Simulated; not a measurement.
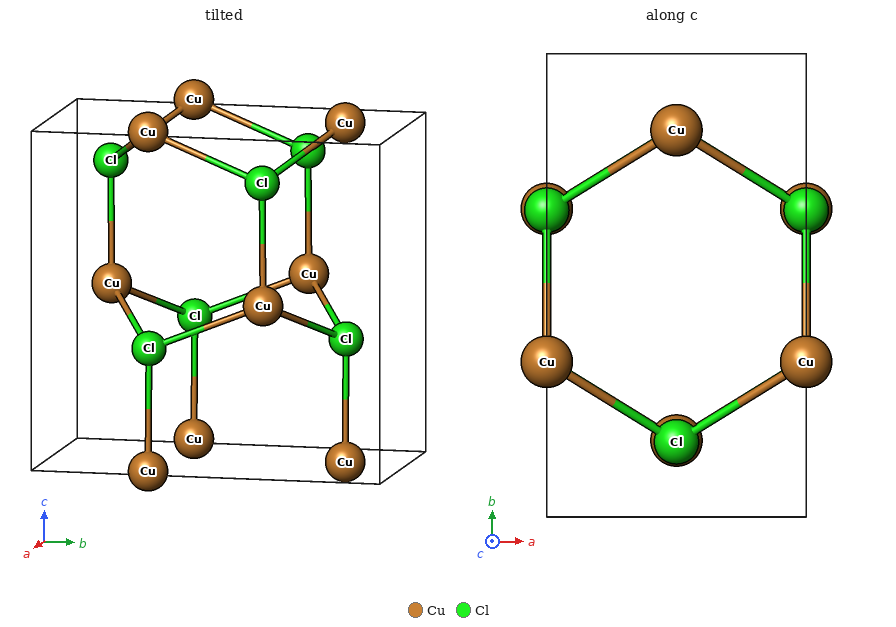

Drawn in the ball-and-stick manner and seen slightly off an axis and along the c axis. Thin lines show the conventional unit cell, with boundary atoms drawn in all their periodic places.

CuCl, space group Cmc2_1 (No. 36), a = 3.650 Å, b = 6.519 Å, c = 6.267 Å, α = 90.00°, β = 90.00°, γ = 90.00°. Origin of the cell: a structure based on an entry of the Crystallography Open Database. The cell was then strained or its atoms displaced on purpose. It was the input of a calculation with the program.

This one geometry was computed with an electronic-structure code (DFT, plane waves, PAW) at three levels of theory: r2SCAN, PBE and HSE06. It was relaxed with r2SCAN and then strained.

Q: Which level gives the highest pressure at this volume, and what does that say about its equilibrium volume?

A: Highest: HSE06 (4.5 GPa), which points to the largest equilibrium volume. Lowest, with the smallest volume: r2SCAN (1.8 GPa). Levels within 0.5 GPa of each other can't be told apart.

Q: How does the band gap change with the level of theory?

A: PBE: a gap of 0.71 eV, direct; r2SCAN: a gap of 1.09 eV, direct; HSE06: a gap of 2.50 eV, direct.

Q: Collect the results in a table.

A:
| level | cutoff (eV) | k-mesh of the run's cell | gap (eV) | pressure (GPa) |
| --- | --- | --- | --- | --- |
| r2SCAN | 500 | 12×12×4 | 1.09 | 1.8 |
| PBE | 420 | 12×12×4 | 0.71 | 3.8 |
| HSE06 | 420 | 6×6×4 | 2.50 | 4.5 |

Gaps are taken on the k-mesh, the band path or extra points of each run.

Wall-clock times with 4 atoms in the input: PBE single point, 9.3 s; r2SCAN single point, 19 s; HSE06 single point, 95 s. They ran on 4 threads of Arm Neoverse V1. Launch command: `dft run input.yaml --threads 4 --pin off --max-ram 4608MiB --backend cpu --events-out ev --progress --plain --runs-dir out`. This isn't a like-for-like benchmark. The hosts were shared with other jobs. The program was a development build.
